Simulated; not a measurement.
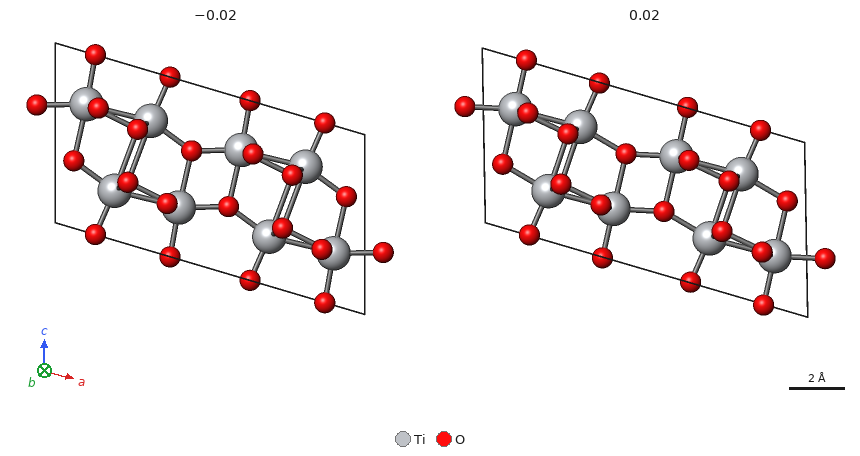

A crystal of TiO2 (set up in C2/m), under biaxial strain in the a–b plane (c and atoms relaxed), with energies (extrapolated to zero smearing) counted from the relaxed crystal, which is the row at zero. The picture shows the first and the last member. A ball-and-stick model of the conventional cell (2 times the calculation's cell), seen along the b axis. Lengths and directions refer to the drawn axes.

Computed with an electronic-structure code: DFT PBEsol, scalar-relativistic, plane waves, PAW. Set-up: plane-wave cutoff 420 eV; k-point mesh 6 × 6 × 4; occupations gaussian; smearing width 0.02 eV; no spin polarisation; force threshold 0.008 eV/Å.

```json
{"strain": "−0.02", "energy (meV/atom)": "10.95", "a (Å)": "11.916", "b (Å)": "3.656", "c (Å)": "6.636", "band gap (eV)": "2.90"}
{"strain": "−0.01", "energy (meV/atom)": "2.74", "a (Å)": "12.038", "b (Å)": "3.693", "c (Å)": "6.580", "band gap (eV)": "2.85"}
{"strain": "0.0", "energy (meV/atom)": "0.00", "a (Å)": "12.159", "b (Å)": "3.730", "c (Å)": "6.533", "band gap (eV)": "2.81"}
{"strain": "0.01", "energy (meV/atom)": "?", "a (Å)": "?", "b (Å)": "?", "c (Å)": "?", "band gap (eV)": "?"}
{"strain": "0.02", "energy (meV/atom)": "10.25", "a (Å)": "12.403", "b (Å)": "3.805", "c (Å)": "6.452", "band gap (eV)": "2.74"}
```

Question: Estimate the missing row from the others, and compare with the calculation.

Answer: A parabola through three neighbouring rows (−0.01, 0.0, 0.02) gives, with Lagrange weights, (−0.3333)(2.74) + (1.0000)(0.00) + (0.3333)(10.25) = 2.50 meV/atom. The calculation gives 2.63 meV/atom (a = 12.281 Å, b = 3.767 Å, c = 6.491 Å). The estimate is 0.13 meV/atom too low. For the gap a parabola through the rows −0.01, 0.0, 0.02 gives 2.77 eV, and the calculation 2.77 eV (semilocal gaps, lower than measured ones as a rule). From the first member to the last: O–Ti 2.422 → 2.233 Å, Ti–Ti 3.136 → 3.037 Å, O–Ti 1.870 → 1.962 Å.

The whole series:

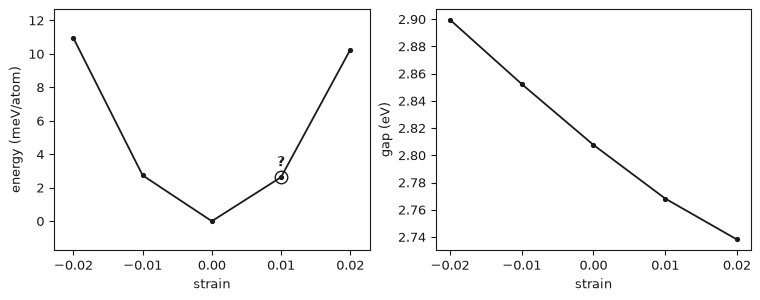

Wall times with 12 atoms in the input, where recorded: PBEsol single point, 4.2 s; PBEsol cell relaxation (4 runs), 32 to 47 s each. They ran on 2 threads of AMD EPYC 9R45 (Zen 5). Launch command: `dft run input.yaml --threads 2 --pin off --max-ram 5120MiB --backend cpu --events-out ev --progress --plain --runs-dir out`. The times give a sense of scale, and aren't a controlled comparison. The hosts were shared with other jobs. The program was a development build.
